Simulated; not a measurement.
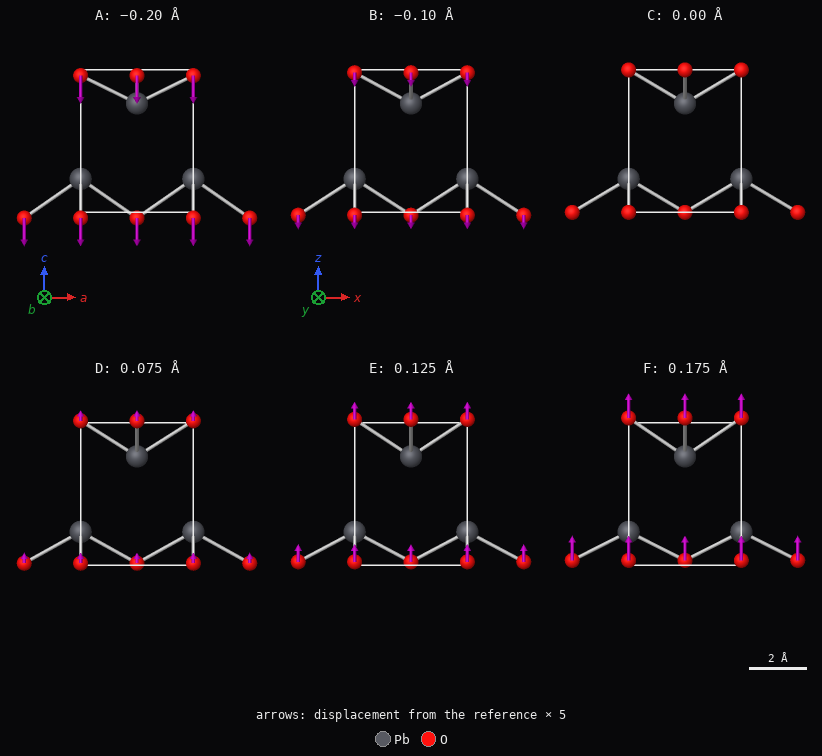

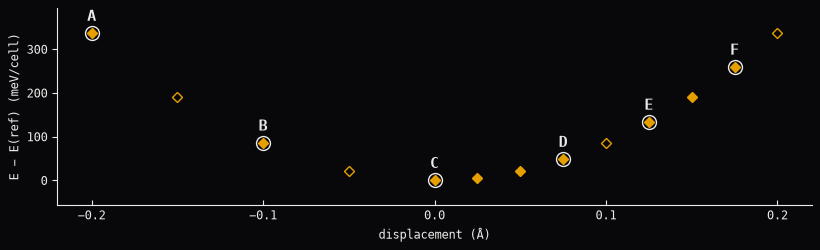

Crystalline PbO (P4/nmm): the whole O sublattice is shifted rigidly, along Cartesian [0 0 1], all else fixed. The lettered frames are marked on the plot. Hollow markers are points alike by symmetry, not computed again. A ball-and-stick model of the cell of the calculation, seen along the b axis. Purple arrows: displacements from the reference.

These are results of DFT PBE, scalar-relativistic, plane waves, PAW, not measurements. Set-up: plane-wave cutoff 420 eV; k-point mesh 8 × 8 × 6; occupations gaussian; smearing width 0.05 eV; no spin polarisation. Energies (free energies at the smearing named) are counted from the cell as listed in its source, which wasn't relaxed.

> What does the scan show?

Of the computed points the lowest is at the displacement 0.00 Å, 0 meV/cell. A fit over the points gives a curvature at zero of about 17 eV/Å² per cell. The well is symmetric. At the highest point the shortest interatomic distance is 2.22 Å, against 2.31 Å in the reference. The distortion takes the space group from P4/nmm to P4mm.

Limits of the set-up: without a dispersion correction the spacing of layers or molecules that only dispersion holds together is unreliable.

Time and hardware: 9 of the runs behind this (PBE single point; inputs of 4 atoms) needed 7.3 to 16 s of wall time each (median 11 s), on one thread of Arm Neoverse V1. Launch command: `dft run input.yaml --threads 1 --pin off --max-ram 2560MiB --backend cpu --events-out ev --progress --plain --runs-dir out`. The hosts were shared, and the program was a development build.
